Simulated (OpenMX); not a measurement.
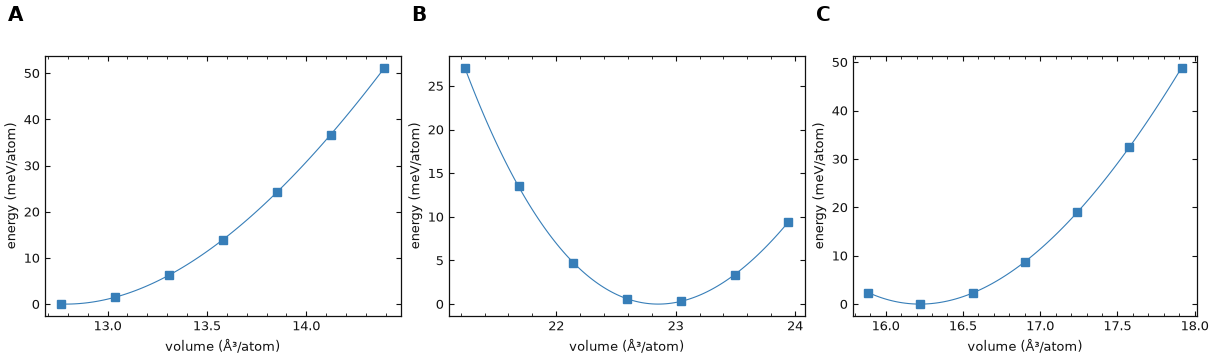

Each panel shows the energy against volume for one of these solids: CaF₂, Fm-3m (No. 225); GaAs, F-43m (No. 216); SrO, Fm-3m (No. 225).

Method: DFT in numerical atomic orbitals with pseudopotentials, no spin polarisation; energies at scaled volumes of the given cell, shape and fractions fixed, counted from the fit's minimum, third-order Birch-Murnaghan fit (OpenMX 3.8.5). Level: LDA.

Match the panels to the solids.

A is CaF₂ (energy from 0.02 meV/atom to 51.20 meV/atom, V0 12.79 Å³/atom, B0 103 GPa); B is GaAs (energy from 0.39 meV/atom to 27.07 meV/atom, V0 22.85 Å³/atom, B0 64.3 GPa); C is SrO (energy from 0.02 meV/atom to 48.87 meV/atom, V0 16.22 Å³/atom, B0 107 GPa).

For CaF₂, limits of the calculation: the fit and the printed pressures don't fully agree, or the minimum lies near the end of the range.

For GaAs, limits of the calculation: few d functions beyond semicore.

Cost: 21 of the runs behind this (LDA single point; inputs of 2 to 3 atoms) needed 74 s to 6 min of wall time each (median 1.9 min), on one thread of Arm Neoverse V1 or Intel Xeon 6975P-C (Granite Rapids). Launch command of the longest: `openmx SrO.dat -nt 1 > SrO.std`. The hosts were shared with other jobs.
